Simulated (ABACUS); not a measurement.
**Energy of KNbO3 along an even scaling of the cell**

System: KNbO3 (P4mm, 5 atoms in the cell).
Method: Kohn-Sham DFT of a periodic cell, PBE, PseudoDojo NC SR 0.4.1 PBE standard, no spin polarisation (ABACUS 3.10.1).

The 7 runs differ only in the geometry, by an even scaling of the cell at fixed fractional positions. The structure derives from an entry of the Crystallography Open Database.

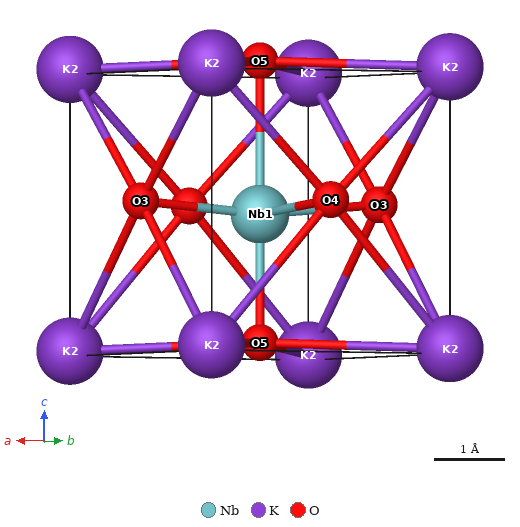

Figure 1. The structure of run 4 (ball-and-stick view of the cell of the calculation, seen at an oblique angle; atoms are numbered from 1 in the order of the input).

## Input of run 4
```
INPUT_PARAMETERS
suffix              KNbO3
calculation         scf
basis_type          pw
pseudo_dir          ./
symmetry            1
dft_functional      pbe
ecutwfc             84
pseudo_rcut         7
nspin               1
nbands              24
ks_solver           dav
smearing_method     fd
smearing_sigma      0.00367493
scf_thr             1e-08
scf_nmax            100
mixing_type         broyden
mixing_beta         0.7
cal_force           1
cal_stress          1
kpar                4
```

## File STRU of run 4
```
ATOMIC_SPECIES
Nb 92.9064 Nb.upf
K 39.0983 K.upf
O 15.9990 O.upf

LATTICE_CONSTANT
1.8897261246

LATTICE_VECTORS
3.9960000000 0.0000000000 0.0000000000
0.0000000000 3.9960000000 0.0000000000
0.0000000000 0.0000000000 4.0630000000

ATOMIC_POSITIONS
Direct

Nb
0.0
1
0.5000000000 0.5000000000 0.5000000000 1 1 1

K
0.0
1
0.0000000000 0.0000000000 0.0180000000 1 1 1

O
0.0
3
0.0000000000 0.5000000000 0.5400000000 1 1 1
0.5000000000 0.0000000000 0.5400000000 1 1 1
0.5000000000 0.5000000000 0.0440000000 1 1 1
```

## File KPT of run 4
```
K_POINTS
0
Gamma
7 7 7 0 0 0
```

Command:
```bash
OMP_NUM_THREADS=1 mpirun -np 4 abacus > log
```

Run 2 differs from it as follows:
```diff
-3.9960000000 0.0000000000 0.0000000000
-0.0000000000 3.9960000000 0.0000000000
-0.0000000000 0.0000000000 4.0630000000
+3.9419933796 0.0000000000 0.0000000000
+0.0000000000 3.9419933796 0.0000000000
+0.0000000000 0.0000000000 4.0080878632
```

## Results, with one run withheld

```tsv
run	volume per atom (Å³)	free energy per atom, from the lowest run given (meV)	pressure (GPa)	gap on the mesh (eV)
1	12.197	46.74	16.03	1.82
2	12.457	?	?	?
3	12.716	10.04	6.88	1.72
4	12.976	2.04	3.00	1.68
5	13.235	0.00	−0.49	1.63
6	13.495	3.32	−3.62	1.59
7	13.754	11.45	−6.43	1.55
```

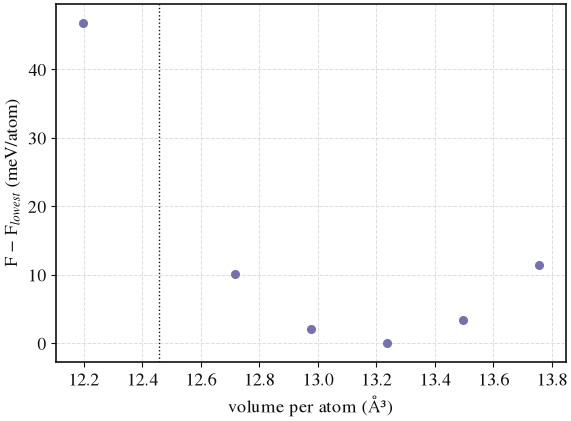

Figure 2. Free energy per atom of the runs given; the dotted line marks run 2.

What should run 2 give?

A cubic polynomial in V^(−2/3) (the Birch–Murnaghan form), fitted to the 6 runs given, misses them by at most 0.01 meV per atom. With x = V^(−2/3) − 0.18045 Å⁻², it reads F = 0.92769 + 1391.7 x + 4.9571e+05 x² + 6.0557e+05 x³ (meV per atom). At run 2 it gives 24.66 meV per atom, and the run itself gives 24.69. The slope of the fit gives a pressure −dF/dV of 11.24 GPa there, and the run prints 11.21 GPa. The fit has its minimum at 13.200 Å³ per atom, where V d²F/dV² gives 171 GPa. Cell shape and fractional positions are held, so this is the stiffness under even scaling; the relaxed bulk modulus wasn't computed. The gap on the mesh goes, without turning, from 1.82 eV in run 1 to 1.55 eV in run 7; run 2 has 1.77 eV. These are gaps of this functional on this mesh, which can miss the band edges; they aren't the measured gap.

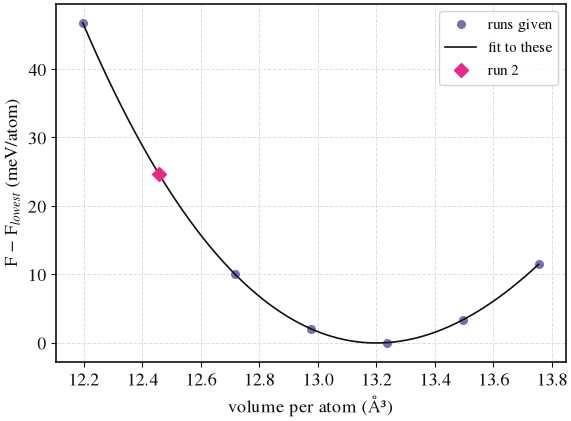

Figure 3. The fit and the withheld run.

## Some lines of the output (run 2)
```
[...]
 E_Fermi        0.7476866992         10.1727994275
 E_Fermi        0.7225326260         9.8305607050
 E_Fermi        0.7178983549         9.7675082117
 E_Fermi        0.7204107813         9.8016915262
 E_Fermi        0.7216314049         9.8182989623
 E_Fermi        0.7216068254         9.8179645411
 E_Fermi        0.7214937203         9.8164256678
 E_Fermi        0.7214742916         9.8161613262
 E_KS(sigma->0) -284.3478917295      -3868.7515418078
 E_Fermi        0.7214895031         9.8163682899
 final etot is -3868.7515418 eV
 EFERMI = 9.8163682899 eV
 TOTAL-PRESSURE: 112.062673 KBAR
 !FINAL_ETOT_IS -3868.7515418087555190 eV
```

Time and hardware: 7 timed runs behind this (PBE equation of state; inputs of 5 atoms) needed 18 to 21 s of wall time each (median 19 s), on 4 MPI ranks of Intel Xeon 6975P-C (Granite Rapids). The hosts were shared with other jobs.
